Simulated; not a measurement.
MnO$_{2}$. A set of calculations on one system.

Space group P6_3/mmc; not relaxed (largest force 0.5 eV/Å); the calculation finds a residual pressure of about 8 GPa at this fixed cell; spin-polarised. Net moment 6.0 μB in the 6-atom cell of the calculation; not all magnetic orders were tried. Effective Hubbard U: 3.9 eV on Mn d. The cell comes from a database of computed structures, not from a measurement.

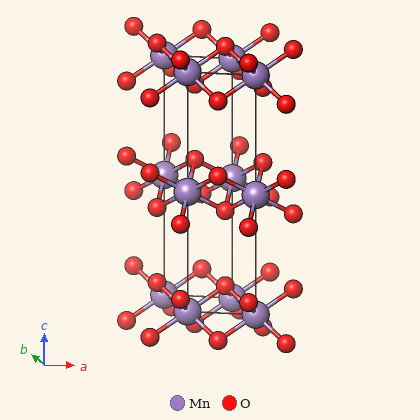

The conventional cell.

Input

```
crystal:
  lattice:
    - [2.8549554371, 0.0, 0.0]
    - [-1.4274777185, 2.4724639352, 0.0]
    - [0.0, 0.0, 10.2217427273]
  atoms:
    - { symbol: Mn, position: [0.0, 0.0, 0.0], spin: 4.0 }
    - { symbol: Mn, position: [0.0, 0.0, 0.5], spin: 4.0 }
    - { symbol: O, position: [0.33333333, 0.66666667, 0.90685645] }
    - { symbol: O, position: [0.33333333, 0.66666667, 0.59314355] }
    - { symbol: O, position: [0.66666667, 0.33333333, 0.09314355] }
    - { symbol: O, position: [0.66666667, 0.33333333, 0.40685645] }
magnetization:
  spin_polarized: true
basis:
  ecutwfc: 420
  fft_grid_basis: typed
kpoints:
  mp_grid: { grid: [12, 12, 4] }
hamiltonian:
  xc: pbe
  hubbard: { sites: [{ species: Mn, l: d, u_eff: 3.9 }] }
scf:
  occupations: { method: gaussian, width: 0.05 }
output:
  forces: true
  stress: true
  eigenvalues: true
  bader: true
  write_density: true
  volumetric_format: npy
  populations: true
  elf: true
```

Command:

```sh
dft run input.yaml --threads 2 --pin off --max-ram 4096MiB --backend cpu --events-out ev --progress --plain --runs-dir out
```

The picture shows the conventional cell (a = 2.85 Å, b = 2.85 Å, c = 10.22 Å, α = 90.00°, β = 90.00°, γ = 120.00°).

Method: DFT PBE+U, scalar-relativistic, plane waves, PAW.

Core electrons are frozen (PAW), so the maps are meaningful between the atoms, not at the nuclei.

### 1. Bonding charge

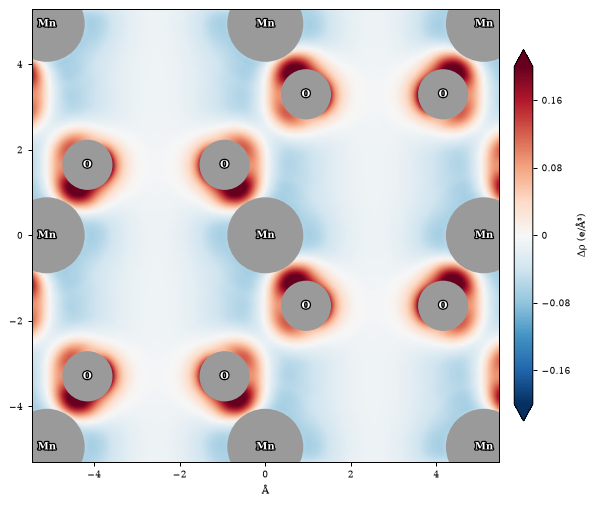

Density of the crystal less the sum of free-atom densities: a map on the (110) plane of the conventional cell, with grey discs over the atomic cores. Cores are masked to 0.9 Å (Mn) and 0.6 Å (O).

> What does the deformation density say about the bonding?

Mn–O (1.90 Å): Δρ is +0.11 e/Å³ at the midpoint (close to a masked core, so read it with care).
Mn–Mn (2.85 Å): Δρ is −0.015 e/Å³ at the midpoint (this contact isn't in the plane drawn).
Over the whole cell, outside the masked cores, the largest gain lies at the edge of the masked core of O, and the largest loss, 0.07 e/Å³, lies 1.0 Å from a manganese nucleus and 1.5 Å from an oxygen one.
In all about 0.24 e an atom is rearranged against the free atoms.
Bader charges: Mn +1.91 and O −0.96 e.

### 2. One group of states

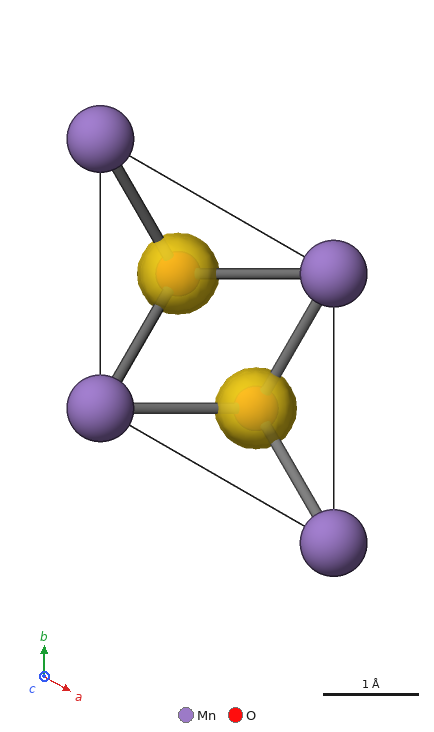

Density of the Kohn–Sham states from −0.6 to 0.0 eV about the valence-band maximum (the top of the valence band), scaled to one electron a cell: yellow surface at 0.1 1/Å³, in the conventional cell seen along the c axis.

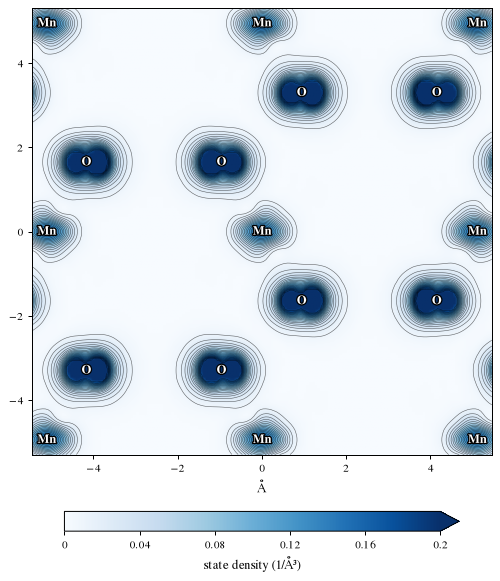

Second picture: a map on the (110) plane of the conventional cell.

> Which atoms and orbitals make up these states?

Löwdin projections on the PAW files' atomic orbitals give O 2p (90 %) and Mn 3d (10 %). In space (atomic cells sized by Bader volumes) the density divides as O about 85 % and Mn about 15 %. It nearly vanishes midway along the shortest Mn–Mn contact. Its net spin polarisation is +61 % (up less down).

### 3. Another level of theory

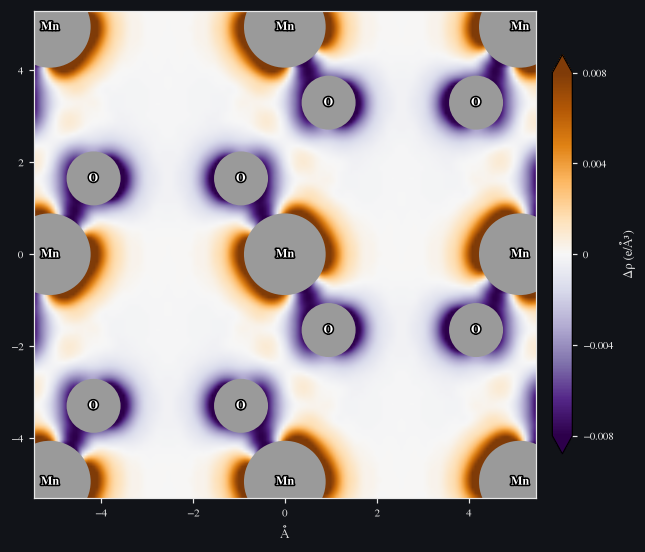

MnO$_{2}$: difference of two self-consistent densities at the same geometry, ρ(PBE) − ρ(PBE+U), on the (110) plane of the conventional cell. Grey discs cover the cores, where the PAW densities can't be compared. Cores are masked to 0.9 Å (Mn) and 0.6 Å (O).

Both runs: unnamed code, scalar-relativistic, plane waves and PAW, same cutoff, k-points and PAW files (made with PBE). Effective U: 3.9 eV on Mn d.

> How does the change of level move the electrons?

Against PBE+U, and outside the masked cores, the largest gain lies at the edge of the masked core of Mn, and the largest loss lies at the edge of the masked core of O.
- Bader charges are Mn +1.91 and O −0.96 e with PBE+U and Mn +1.86 and O −0.93 e with PBE.
- At this volume the pressure is 8 GPa with PBE+U and 4 GPa with PBE.
- The gap on the mesh is 2.06 eV with PBE+U and 0.92 eV with PBE.
- The integrated |spin density| goes from 6.9 to 6.1 μB in the cell of the calculation, and part of the map comes from this change.

### 4. Putting it together

Charge passes from Mn (Pauling electronegativity 1.55) to O (3.44), the direction that the scale predicts; the Bader charges fall short of whole formal charges, as they usually do.

Run times: 35 s (base cell), 12 s (state densities) and 31 s (PBE), on 2 threads of Arm Neoverse V2, with other jobs on the host.
